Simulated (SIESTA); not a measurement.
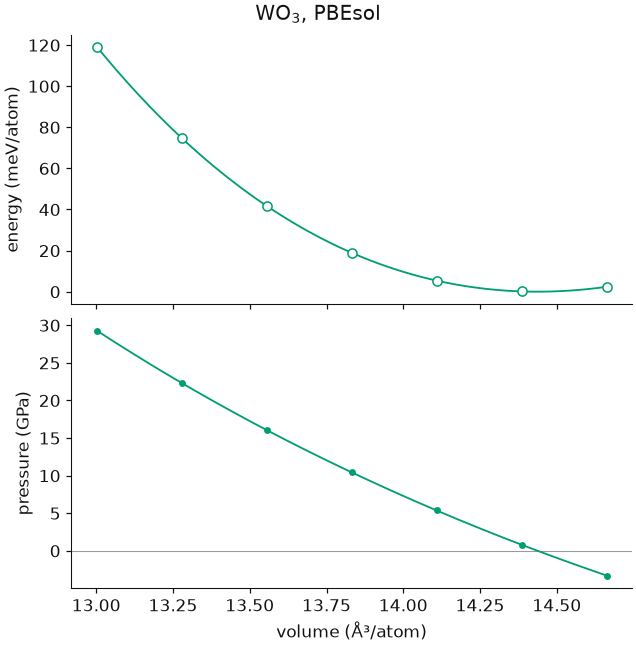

Calculation (SIESTA 5.4.2): DFT in numerical atomic orbitals with pseudopotentials, no spin polarisation; energies at scaled volumes of the given cell, shape and fractions fixed, counted from the fit's minimum, third-order Birch-Murnaghan fit. Level: PBEsol.

k mesh 4×4×5; occupations Fermi–Dirac; smearing width 0.05 eV; potentials PseudoDojo 0.4 standard, converted to PSML, two zetas on semicore shells; program settings basis DZP, mesh cutoff 800 Ry.

Cell as given: a = 5.303 Å, b = 5.303 Å, c = 3.935 Å, α = 90.00°, β = 90.00°, γ = 90.00°; 8 atoms.

Figure. Energy and pressure against volume for WO₃, space group P4/nmm (No. 129).

A third-order Birch–Murnaghan fit gives V0 = 14.44 Å³/atom, B0 = 221 GPa and B′ = 4.5. The energy is 119 meV/atom at volume 13.00 Å³/atom and 2 meV/atom at 14.66 Å³/atom; the lowest computed point is at volume 14.39 Å³/atom (0 meV/atom), and no other minimum shows. The pressure falls from 29.28 GPa at volume 13.00 Å³/atom to −3.29 GPa at 14.66 Å³/atom, and changes sign near 14.44 Å³/atom.

Limits of the calculation: mulliken charges of long orbitals; short basis over semicore shells; the atomic fractions, and in a volume scan the shape, are frozen while scaling, which makes layered, chain and framework solids too stiff.

Time and hardware: a run of the PBEsol equation of state behind this (8 atoms in its input) took 19 min (wall time) on one thread of Intel Xeon Platinum 8375C (Ice Lake). The host was shared with other jobs, which can slow a run.
